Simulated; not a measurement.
## Geometry relaxation of Ti₁₆C (part 1 of 2)

The run: geometry relaxation of Ti₁₆C (slab, 17 atoms in the cell). Method and program: DFT PBE, scalar-relativistic, plane waves, PAW, PAW set soft_1, no spin polarisation.

The structure derives from an entry of the Crystallography Open Database. The input holds or restrains some coordinates. Figures and captions count atoms from 1; the log counts them from 0 in places.

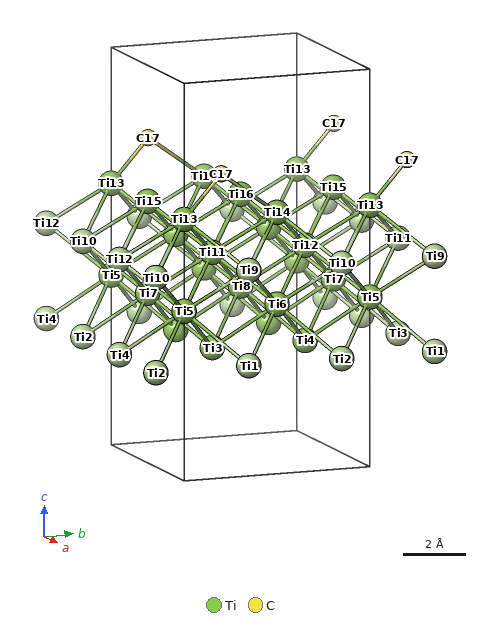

The starting structure (ball-and-stick view of the cell of the calculation, with the vacuum cut short, seen slightly off an axis; neighbours outside the cell are drawn fainter; atoms are numbered from 1 in the order of the input). An atom can appear more than once, as a periodic image.

**Input file**
```yaml
crystal:
  lattice:
    - [6.5106718526, 0.0, 0.0]
    - [0.0, 6.5106718526, 0.0]
    - [0.0, 0.0, 20.1793673972]
  atoms:
    - { symbol: Ti, position: [0.25, 0.25, 0.1982222694] }
    - { symbol: Ti, position: [0.25, 0.75, 0.1982222694] }
    - { symbol: Ti, position: [0.75, 0.25, 0.1982222694] }
    - { symbol: Ti, position: [0.75, 0.75, 0.1982222694] }
    - { symbol: Ti, position: [0.0, 0.0, 0.2788822788] }
    - { symbol: Ti, position: [0.0, 0.5, 0.2788822788] }
    - { symbol: Ti, position: [0.5, 0.0, 0.2788822788] }
    - { symbol: Ti, position: [0.5, 0.5, 0.2788822788] }
    - { symbol: Ti, position: [0.25, 0.25, 0.3551865244] }
    - { symbol: Ti, position: [0.25, 0.75, 0.3551865244] }
    - { symbol: Ti, position: [0.75, 0.25, 0.3551865244] }
    - { symbol: Ti, position: [0.75, 0.75, 0.3551865244] }
    - { symbol: Ti, position: [0.0, 0.0, 0.4301109755] }
    - { symbol: Ti, position: [0.0, 0.5, 0.4301109755] }
    - { symbol: Ti, position: [0.5, 0.0, 0.4301109755] }
    - { symbol: Ti, position: [0.5, 0.5, 0.4301109755] }
    - { symbol: C, position: [0.0833333333, 0.1666666667, 0.5064265493] }
basis:
  ecutwfc: 420
kpoints:
  mp_grid: { grid: [4, 4, 1] }
hamiltonian:
  xc: pbe
  pseudopotentials: { kind: paw, paw: { folder: soft_1 } }
scf:
  occupations: { method: gaussian, width: 0.1 }
output:
  forces: true
  eigenvalues: true
relax:
  adjacent_minimum: "off"
  f_tol: 0.025
  max_steps: 16
  constraints:
    - { sites: [0, 1, 2, 3, 4, 5, 6, 7, 8, 9, 10, 11, 12, 13, 14, 15] }
    - { sites: [16], fix: xy }
efield:
  axis: 3
  dipole_correction: true
  ramp_width: 0.04
```

Run as:
```bash
dft run input.yaml --threads 4 --pin off --max-ram 12288MiB --backend cpu --events-out ev --progress --plain --runs-dir out
```

**Log**
```
Engine: dft, aarch64-unknown-linux-gnu
Pseudopotentials: kind: paw
Pseudopotential: Ti, paw, valence charge 12, recommended cutoff 420 eV (normal), [file]
Pseudopotential: C, paw, valence charge 4, recommended cutoff 420 eV (normal), [file]
Functional definition: PBE
  parameter kappa = 0.804
  parameter beta = 0.06672455060314922
  exchange = pbe_x(kappa = kappa, mu = beta*pi^2/3)
  correlation = pbe_c(beta = beta)
Crystal: 17 atoms, lattice volume = 855.380 Å³
Basis set: ecut = 420 eV, 16687 PW (Γ), exchange–correlation on 90×90×270 points (8 copies of the dense FFT grid, shifted against one another)
Bands: 118, of which v1, the nominal top of the filled ones, is band 98 counted from 1 (97 counted from 0)
Symmetry: 1 space group operations
Space group: P1 (ITA 1), of the structure as read, at distance tolerance 9.5e-5 Å
k-points: 10 of 16 (time reversal used)
Non-local potential: Ti, projectors of the file, l = 0: 3, l = 1: 2, l = 2: 3, l = 3: 1
Non-local potential: C, projectors of the file, l = 0: 2, l = 1: 2, l = 2: 1
PAW form: soft (Blöchl's): semilocal exchange-correlation on the pseudo side does not see the compensation charge
PAW one-centre angular grid: Ti, 590 points (default); XC on 64 Gauss nodes
PAW one-centre angular grid: C, 110 points (default); XC on 64 Gauss nodes
Initial density: superposition of atomic densities (neutral atoms: chi_scale 0, normalization atom)
Initial wavefunctions: pseudopotential atomic-orbital guess
Functional: x = pbe(κ = 0.804, μ = 0.2195149727645171), c = pbe(β = 0.06672455060314922)
SCF iter   1: F=—  HF=-40254.845143 eV  |F-HF|=—  |Δ(HF+E_count)|=         —  Δρ=6.79e-2  dr2=2.63e2  ethr=3.10e-3  p=0.000 e·Å  D=1.35e-8 V/Å  ΔV_dip=-0.00 eV  dr2_dipole=1.04e1  V_vac-E_F(+/−)=8.26/8.26 eV  ⟨swp⟩=9.0  Hψ=5319  notcnv=0
efield: sawtooth ramp at fractional position 0.8323 (placed from the atoms, in the widest stretch of the axis that holds none; the zero of the levels goes with the place), width 0.0400; the density the first Hamiltonian is built on has a dipole p = 0.000 e·Å; the dipole correction subtracts the counter field D = 1.35e-8 V/Å, which shifts the + side's vacuum level by -0.00 eV against the − side's; the planar-averaged density in the ramp window peaks in size at 1.3e-7 e/Å³
preconditioner: auto → LDOS  [metal: Δε(μ)=0.009 eV  Ē_g=2.988 eV  σ=0.100 eV  W_gap=0.05  n_scr=128 (ndim 8)  ℏωp=10.5 eV  f_vac=0.545  D(μ)=24.51/eV (n_scr^D=178)  β→1.0]
SCF iter   2: F=—  HF=-40248.159444 eV  |F-HF|=—  |Δ(HF+E_count)|=    6.69e0  Δρ=1.02e-1  dr2=3.94e2  ethr=3.10e-3  p=-1.120 e·Å  D=-2.37e-1 V/Å  ΔV_dip=4.78 eV  dr2_dipole=1.45e1  V_vac-E_F(+/−)=5.00/0.22 eV  ⟨swp⟩=14.2  Hψ=8276  notcnv=0  defer=50
SCF iter   3: F=—  HF=-40232.671758 eV  |F-HF|=—  |Δ(HF+E_count)|=    1.55e1  Δρ=1.68e-2  dr2=5.19e0  ethr=3.10e-3  p=-0.433 e·Å  D=-9.16e-2 V/Å  ΔV_dip=1.85 eV  dr2_dipole=6.14e-1  V_vac-E_F(+/−)=5.76/3.91 eV  ⟨swp⟩=10.9  Hψ=5307  notcnv=0  defer=40
SCF iter   4: F=—  HF=-40232.608991 eV  |F-HF|=—  |Δ(HF+E_count)|=   6.28e-2  Δρ=6.24e-3  dr2=1.35e0  ethr=2.65e-3  p=-0.396 e·Å  D=-8.38e-2 V/Å  ΔV_dip=1.69 eV  dr2_dipole=2.79e-1  V_vac-E_F(+/−)=5.40/3.71 eV  ⟨swp⟩=2.9  Hψ=1820  notcnv=0  defer=42
SCF iter   5: F=—  HF=-40232.597255 eV  |F-HF|=—  |Δ(HF+E_count)|=   1.17e-2  Δρ=3.48e-3  dr2=2.15e-1  ethr=6.89e-4  p=-0.425 e·Å  D=-8.99e-2 V/Å  ΔV_dip=1.81 eV  dr2_dipole=6.30e-3  V_vac-E_F(+/−)=5.09/3.28 eV  ⟨swp⟩=3.8  Hψ=1714  notcnv=0  defer=48
SCF iter   6: F=—  HF=-40232.595364 eV  |F-HF|=—  |Δ(HF+E_count)|=   1.89e-3  Δρ=2.80e-3  dr2=2.15e-1  ethr=1.10e-4  p=-0.411 e·Å  D=-8.70e-2 V/Å  ΔV_dip=1.76 eV  dr2_dipole=6.50e-3  V_vac-E_F(+/−)=4.94/3.19 eV  ⟨swp⟩=2.0  Hψ=1681  notcnv=0  defer=45
SCF iter   7: F=—  HF=-40232.590266 eV  |F-HF|=—  |Δ(HF+E_count)|=   5.10e-3  Δρ=1.61e-3  dr2=7.11e-2  ethr=1.10e-4  p=-0.395 e·Å  D=-8.35e-2 V/Å  ΔV_dip=1.68 eV  dr2_dipole=9.04e-4  V_vac-E_F(+/−)=4.85/3.16 eV  ⟨swp⟩=1.2  Hψ=1144  notcnv=0  defer=45
SCF iter   8: F=—  HF=-40232.587426 eV  |F-HF|=—  |Δ(HF+E_count)|=   2.84e-3  Δρ=8.64e-4  dr2=2.07e-2  ethr=3.63e-5  p=-0.384 e·Å  D=-8.13e-2 V/Å  ΔV_dip=1.64 eV  dr2_dipole=1.11e-4  V_vac-E_F(+/−)=4.81/3.17 eV  ⟨swp⟩=1.4  Hψ=1142  notcnv=0  defer=45
SCF iter   9: F=—  HF=-40232.587004 eV  |F-HF|=—  |Δ(HF+E_count)|=   4.22e-4  Δρ=1.57e-4  dr2=4.36e-4  ethr=1.06e-5  p=-0.373 e·Å  D=-7.88e-2 V/Å  ΔV_dip=1.59 eV  dr2_dipole=1.06e-4  V_vac-E_F(+/−)=4.81/3.22 eV  ⟨swp⟩=2.1  Hψ=1433  notcnv=0  defer=45
SCF iter  10: F=—  HF=-40232.587161 eV  |F-HF|=—  |Δ(HF+E_count)|=   1.57e-4  Δρ=6.87e-5  dr2=1.26e-4  ethr=2.22e-7  p=-0.370 e·Å  D=-7.82e-2 V/Å  ΔV_dip=1.58 eV  dr2_dipole=1.16e-7  V_vac-E_F(+/−)=4.81/3.23 eV  ⟨swp⟩=3.8  Hψ=2244  notcnv=0  defer=45
SCF iter  11: F=-40232.587151 eV  HF=-40232.587155 eV  |F-HF|=4.68e-6  |Δ(HF+E_count)|=   5.43e-6  Δρ=2.24e-5  dr2=9.02e-6  ethr=7.97e-9  p=-0.370 e·Å  D=-7.82e-2 V/Å  ΔV_dip=1.58 eV  dr2_dipole=1.17e-6  V_vac-E_F(+/−)=4.81/3.23 eV  ⟨swp⟩=24.5  Hψ=7495  notcnv=0
SCF 1 converged in 11 iterations: F = -40232.587151 eV  dr2 = 9.02e-6
  greatest PAW one-centre occupation: 0.999 electrons in one spin orbital (limit 2), on the Ti atom at site 0 (counted from 0), in its partial waves of l = 0
relax step   1: F+E_penalty+E_count = -40232.58715065 eV  Δ(F+E_penalty+E_count) = +0.000e0 eV  max|allowed force component| = 2.599e0 eV/Å  Δτ_max = 0.0000 Å  (11 SCF iters, dr2 threshold 1.56e-5 eV, accepted)
Initial density: handed on by an earlier stage of this run
Initial wavefunctions: those handed on with the density
iter 1 solved again at ethr=6.41e-4 eV; its pass at ethr=3.10e-3 eV (dr2=1.26e0 eV) is discarded
SCF iter   1: F=—  HF=-40233.026579 eV  |F-HF|=—  |Δ(HF+E_count)|=         —  Δρ=6.97e-3  dr2=1.36e0  ethr=6.41e-4  p=-0.370 e·Å  D=-7.82e-2 V/Å  ΔV_dip=1.58 eV  dr2_dipole=1.66e-1  V_vac-E_F(+/−)=4.82/3.24 eV  ⟨swp⟩=1.1  Hψ=3421  notcnv=0  defer=37
efield: sawtooth ramp at fractional position 0.8323 (handed on by an earlier solve), width 0.0400; the density the first Hamiltonian is built on has a dipole p = -0.370 e·Å; the dipole correction subtracts the counter field D = -7.82e-2 V/Å, which shifts the + side's vacuum level by +1.58 eV against the − side's; the planar-averaged density in the ramp window peaks in size at 3.5e-6 e/Å³
eigensolver tolerance schedule calibrated: the retry pair's looser diagonalisation under-reported the residual by θ = 0.08 (0.11/decade); ethr = c·dr2/N_el runs at the constant in force after the calibration composes with the one it found (an armed cap, an earlier calibration), c = 7.8e-2
preconditioner: auto → LDOS  [metal: Δε(μ)=0.002 eV  Ē_g=2.213 eV  σ=0.100 eV  W_gap=0.01  n_scr=128 (ndim 8)  ℏωp=10.5 eV  f_vac=0.568  D(μ)=32.66/eV (n_scr^D=252)  β→1.0]
SCF iter   2: F=—  HF=-40232.949524 eV  |F-HF|=—  |Δ(HF+E_count)|=   7.71e-2  Δρ=4.35e-3  dr2=3.17e-1  ethr=5.44e-4  p=-0.341 e·Å  D=-7.20e-2 V/Å  ΔV_dip=1.45 eV  dr2_dipole=2.37e-2  V_vac-E_F(+/−)=4.68/3.22 eV  ⟨swp⟩=2.7  Hψ=2141  notcnv=0  defer=37
SCF iter   3: F=—  HF=-40232.928284 eV  |F-HF|=—  |Δ(HF+E_count)|=   2.12e-2  Δρ=1.18e-3  dr2=2.91e-2  ethr=1.27e-4  p=-0.340 e·Å  D=-7.20e-2 V/Å  ΔV_dip=1.45 eV  dr2_dipole=3.18e-3  V_vac-E_F(+/−)=4.69/3.23 eV  ⟨swp⟩=2.0  Hψ=2150  notcnv=0  defer=37
SCF iter   4: F=—  HF=-40232.926757 eV  |F-HF|=—  |Δ(HF+E_count)|=   1.53e-3  Δρ=2.27e-4  dr2=1.03e-3  ethr=1.16e-5  p=-0.337 e·Å  D=-7.13e-2 V/Å  ΔV_dip=1.44 eV  dr2_dipole=1.14e-4  V_vac-E_F(+/−)=4.67/3.23 eV  ⟨swp⟩=2.0  Hψ=1642  notcnv=0  defer=37
SCF iter   5: F=-40232.926675 eV  HF=-40232.926726 eV  |F-HF|=5.11e-5  |Δ(HF+E_count)|=   3.06e-5  Δρ=6.63e-5  dr2=7.42e-5  ethr=4.00e-8  p=-0.335 e·Å  D=-7.10e-2 V/Å  ΔV_dip=1.43 eV  dr2_dipole=1.59e-5  V_vac-E_F(+/−)=4.66/3.23 eV  ⟨swp⟩=16.7  Hψ=5852  notcnv=0
SCF 2 converged in 5 iterations: F = -40232.926675 eV  dr2 = 7.42e-5
relax step   2: F+E_penalty+E_count = -40232.92667523 eV  Δ(F+E_penalty+E_count) = -3.395e-1 eV  max|allowed force component| = 1.345e0 eV/Å  Δτ_max = 0.1674 Å  (5 SCF iters, dr2 threshold 1.00e-4 eV, accepted)
SCF iter   1: F=—  HF=-40233.029896 eV  |F-HF|=—  |Δ(HF+E_count)|=         —  Δρ=3.58e-3  dr2=3.15e-1  ethr=1.71e-3  p=-0.335 e·Å  D=-7.10e-2 V/Å  ΔV_dip=1.43 eV  dr2_dipole=2.56e-2  V_vac-E_F(+/−)=4.67/3.24 eV  ⟨swp⟩=2.0  Hψ=1858  notcnv=0  defer=37
efield: sawtooth ramp at fractional position 0.8323 (handed on by an earlier solve), width 0.0400; the density the first Hamiltonian is built on has a dipole p = -0.335 e·Å; the dipole correction subtracts the counter field D = -7.10e-2 V/Å, which shifts the + side's vacuum level by +1.43 eV against the − side's; the planar-averaged density in the ramp window peaks in size at 3.6e-6 e/Å³
preconditioner: auto → LDOS  [metal: Δε(μ)=0.017 eV  Ē_g=2.211 eV  σ=0.100 eV  W_gap=0.10  n_scr=128 (ndim 8)  ℏωp=10.5 eV  f_vac=0.569  D(μ)=32.60/eV (n_scr^D=252)  β→1.0]
SCF iter   2: F=—  HF=-40233.008446 eV  |F-HF|=—  |Δ(HF+E_count)|=   2.15e-2  Δρ=2.15e-3  dr2=5.77e-2  ethr=1.61e-4  p=-0.315 e·Å  D=-6.66e-2 V/Å  ΔV_dip=1.34 eV  dr2_dipole=3.55e-4  V_vac-E_F(+/−)=4.58/3.23 eV  ⟨swp⟩=2.0  Hψ=2335  notcnv=0  defer=42
SCF iter   3: F=—  HF=-40233.003486 eV  |F-HF|=—  |Δ(HF+E_count)|=   4.96e-3  Δρ=6.10e-4  dr2=6.51e-3  ethr=2.94e-5  p=-0.318 e·Å  D=-6.72e-2 V/Å  ΔV_dip=1.36 eV  dr2_dipole=3.74e-4  V_vac-E_F(+/−)=4.59/3.23 eV  ⟨swp⟩=2.0  Hψ=2009  notcnv=0  defer=42
SCF iter   4: F=—  HF=-40233.003033 eV  |F-HF|=—  |Δ(HF+E_count)|=   4.53e-4  Δρ=1.13e-4  dr2=2.42e-4  ethr=3.32e-6  p=-0.316 e·Å  D=-6.67e-2 V/Å  ΔV_dip=1.35 eV  dr2_dipole=1.70e-5  V_vac-E_F(+/−)=4.58/3.23 eV  ⟨swp⟩=2.0  Hψ=1538  notcnv=0  defer=41
SCF iter   5: F=-40233.003025 eV  HF=-40233.003027 eV  |F-HF|=2.52e-6  |Δ(HF+E_count)|=   6.05e-6  Δρ=3.54e-5  dr2=1.57e-5  ethr=5.10e-8  p=-0.315 e·Å  D=-6.66e-2 V/Å  ΔV_dip=1.34 eV  dr2_dipole=1.01e-6  V_vac-E_F(+/−)=4.58/3.23 eV  ⟨swp⟩=14.5  Hψ=5358  notcnv=0
SCF 3 converged in 5 iterations: F = -40233.003025 eV  dr2 = 1.57e-5
relax step   3: F+E_penalty+E_count = -40233.00302465 eV  Δ(F+E_penalty+E_count) = -7.635e-2 eV  max|allowed force component| = 4.631e-1 eV/Å  Δτ_max = 0.0831 Å  (5 SCF iters, dr2 threshold 1.00e-4 eV, accepted)
SCF iter   1: F=—  HF=-40233.018513 eV  |F-HF|=—  |Δ(HF+E_count)|=         —  Δρ=1.82e-3  dr2=7.86e-2  ethr=3.85e-4  p=-0.315 e·Å  D=-6.66e-2 V/Å  ΔV_dip=1.34 eV  dr2_dipole=5.47e-3  V_vac-E_F(+/−)=4.58/3.24 eV  ⟨swp⟩=2.0  Hψ=1845  notcnv=0  defer=18
efield: sawtooth ramp at fractional position 0.8323 (handed on by an earlier solve), width 0.0400; the density the first Hamiltonian is built on has a dipole p = -0.315 e·Å; the dipole correction subtracts the counter field D = -6.66e-2 V/Å, which shifts the + side's vacuum level by +1.34 eV against the − side's; the planar-averaged density in the ramp window peaks in size at 3.6e-6 e/Å³
preconditioner: auto → LDOS  [metal: Δε(μ)=0.015 eV  Ē_g=2.211 eV  σ=0.100 eV  W_gap=0.08  n_scr=128 (ndim 8)  ℏωp=10.5 eV  f_vac=0.569  D(μ)=32.66/eV (n_scr^D=252)  β→1.0]
SCF iter   2: F=—  HF=-40233.012961 eV  |F-HF|=—  |Δ(HF+E_count)|=   5.55e-3  Δρ=1.08e-3  dr2=1.37e-2  ethr=4.01e-5  p=-0.304 e·Å  D=-6.42e-2 V/Å  ΔV_dip=1.30 eV  dr2_dipole=1.60e-5  V_vac-E_F(+/−)=4.53/3.23 eV  ⟨swp⟩=2.0  Hψ=2201  notcnv=0  defer=25
SCF iter   3: F=—  HF=-40233.011902 eV  |F-HF|=—  |Δ(HF+E_count)|=   1.06e-3  Δρ=3.02e-4  dr2=1.49e-3  ethr=6.99e-6  p=-0.305 e·Å  D=-6.46e-2 V/Å  ΔV_dip=1.30 eV  dr2_dipole=5.02e-5  V_vac-E_F(+/−)=4.54/3.23 eV  ⟨swp⟩=2.0  Hψ=1970  notcnv=0  defer=25
SCF iter   4: F=—  HF=-40233.011800 eV  |F-HF|=—  |Δ(HF+E_count)|=   1.03e-4  Δρ=5.47e-5  dr2=5.01e-5  ethr=7.58e-7  p=-0.304 e·Å  D=-6.43e-2 V/Å  ΔV_dip=1.30 eV  dr2_dipole=1.94e-6  V_vac-E_F(+/−)=4.53/3.23 eV  ⟨swp⟩=2.2  Hψ=1536  notcnv=0  defer=25
SCF iter   5: F=-40233.011802 eV  HF=-40233.011802 eV  |F-HF|=1.16e-7  |Δ(HF+E_count)|=   2.11e-6  Δρ=1.87e-5  dr2=4.48e-6  ethr=1.30e-8  p=-0.304 e·Å  D=-6.42e-2 V/Å  ΔV_dip=1.30 eV  dr2_dipole=7.68e-8  V_vac-E_F(+/−)=4.53/3.23 eV  ⟨swp⟩=14.3  Hψ=5063  notcnv=0
SCF 4 converged in 5 iterations: F = -40233.011802 eV  dr2 = 4.48e-6
relax step   4: F+E_penalty+E_count = -40233.01180211 eV  Δ(F+E_penalty+E_count) = -8.777e-3 eV  max|allowed force component| = 3.630e-2 eV/Å  Δτ_max = 0.0407 Å  (5 SCF iters, dr2 threshold 2.54e-5 eV, accepted)
SCF iter   1: F=—  HF=-40233.011700 eV  |F-HF|=—  |Δ(HF+E_count)|=         —  Δρ=1.25e-4  dr2=3.80e-4  ethr=1.97e-6  p=-0.304 e·Å  D=-6.42e-2 V/Å  ΔV_dip=1.30 eV  dr2_dipole=3.27e-5  V_vac-E_F(+/−)=4.53/3.23 eV  ⟨swp⟩=2.0  Hψ=1620  notcnv=0
efield: sawtooth ramp at fractional position 0.8323 (handed on by an earlier solve), width 0.0400; the density the first Hamiltonian is built on has a dipole p = -0.304 e·Å; the dipole correction subtracts the counter field D = -6.42e-2 V/Å, which shifts the + side's vacuum level by +1.30 eV against the − side's; the planar-averaged density in the ramp window peaks in size at 3.5e-6 e/Å³
preconditioner: auto → LDOS  [metal: Δε(μ)=0.012 eV  Ē_g=2.205 eV  σ=0.100 eV  W_gap=0.07  n_scr=128 (ndim 8)  ℏωp=10.5 eV  f_vac=0.569  D(μ)=32.71/eV (n_scr^D=252)  β→1.0]
SCF iter   2: F=—  HF=-40233.011677 eV  |F-HF|=—  |Δ(HF+E_count)|=   2.25e-5  Δρ=6.46e-5  dr2=4.54e-5  ethr=1.94e-7  p=-0.304 e·Å  D=-6.43e-2 V/Å  ΔV_dip=1.30 eV  dr2_dipole=1.94e-8  V_vac-E_F(+/−)=4.53/3.23 eV  ⟨swp⟩=2.0  Hψ=2144  notcnv=0
SCF iter   3: F=—  HF=-40233.011860 eV  |F-HF|=—  |Δ(HF+E_count)|=   1.83e-4  Δρ=1.84e-5  dr2=5.48e-6  ethr=2.32e-8  p=-0.304 e·Å  D=-6.43e-2 V/Å  ΔV_dip=1.30 eV  dr2_dipole=1.50e-7  V_vac-E_F(+/−)=4.53/3.23 eV  ⟨swp⟩=2.0  Hψ=1976  notcnv=0
SCF iter   4: F=—  HF=-40233.011860 eV  |F-HF|=—  |Δ(HF+E_count)|=   7.98e-8  Δρ=2.78e-6  dr2=1.54e-7  ethr=2.80e-9  p=-0.304 e·Å  D=-6.43e-2 V/Å  ΔV_dip=1.30 eV  dr2_dipole=1.92e-8  V_vac-E_F(+/−)=4.53/3.23 eV  ⟨swp⟩=2.0  Hψ=1551  notcnv=0
SCF iter   5: F=-40233.011860 eV  HF=-40233.011860 eV  |F-HF|=2.39e-9  |Δ(HF+E_count)|=   1.06e-7  Δρ=1.18e-6  dr2=2.29e-8  ethr=5.10e-11  p=-0.304 e·Å  D=-6.43e-2 V/Å  ΔV_dip=1.30 eV  dr2_dipole=9.39e-10  V_vac-E_F(+/−)=4.53/3.23 eV  ⟨swp⟩=8.7  Hψ=4118  notcnv=0
SCF 5 converged in 5 iterations: F = -40233.011860 eV  dr2 = 2.29e-8
relax step   5: F+E_penalty+E_count = -40233.01185998 eV  Δ(F+E_penalty+E_count) = -5.787e-5 eV  max|allowed force component| = 1.216e-3 eV/Å  Δτ_max = 0.0029 Å  (5 SCF iters, accepted)
```

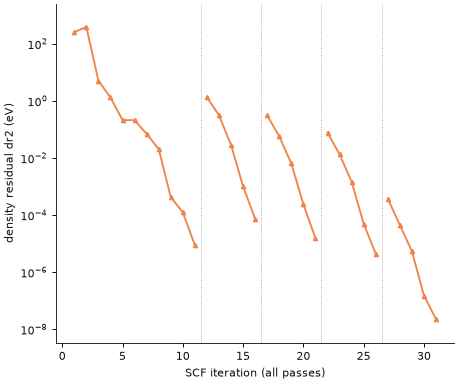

Convergence of the self-consistent field: density residual dr2 against the SCF iteration. The dotted lines part the SCF passes of the relaxation: geometry steps, rejected trials and re-solves on a re-selected basis. The 5 passes take 5 to 11 iterations each, 31 in all.

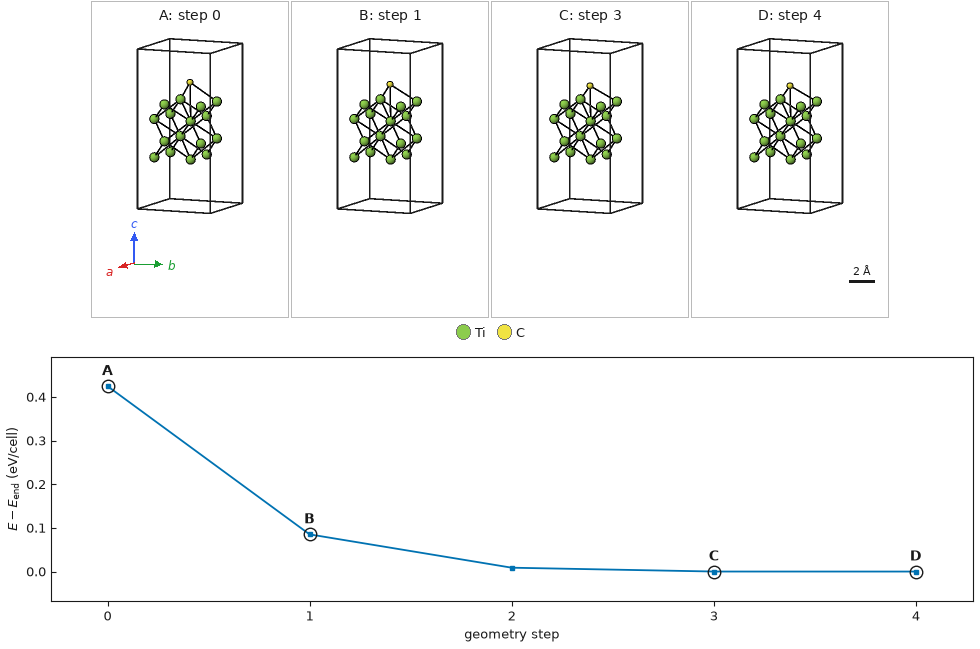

Frames of the restrained relaxation (ball-and-stick view of the cell of the calculation, with the vacuum cut short (origin shifted), seen slightly off an axis) above the curves, on which the letters mark them (the first geometry is step 0 here and step 1 in the log).

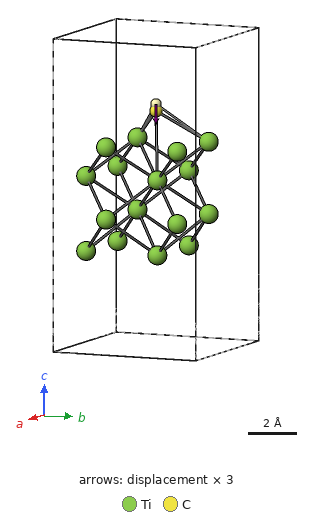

Start (faint) and end (solid) with the displacements as pink arrows, magnified 3 times (ball-and-stick view of the cell of the calculation, with the vacuum cut short (origin shifted), seen slightly off an axis). The largest move is that of C17, 0.29 Å. Ti stays in place. The cell doesn't change. Among the contacts that change: Ti9–C17 3.284 → 3.018 Å, Ti13–C17 1.960 → 1.743 Å, Ti14–C17 2.716 → 2.563 Å. Among the angles that change: Ti13–C17–Ti14 86.7° → 96.3°, Ti9–C17–Ti13 56.8° → 64.3°, Ti9–Ti13–C17 86.6° → 80.9°. After 4 geometry steps the energy has fallen by 0.425 eV per cell of the calculation. The largest force component left free by the constraints goes from 2.6 to 0.0012 eV/Å. (Atoms are counted from 1 in the order of the input.)

Run time: the PBE relaxation behind this (17 atoms in its input) needed 4.2 min of wall time on 4 threads of Arm Neoverse N1, with a peak memory of 2.4 GiB. The host was shared with other jobs. The program was a development build.
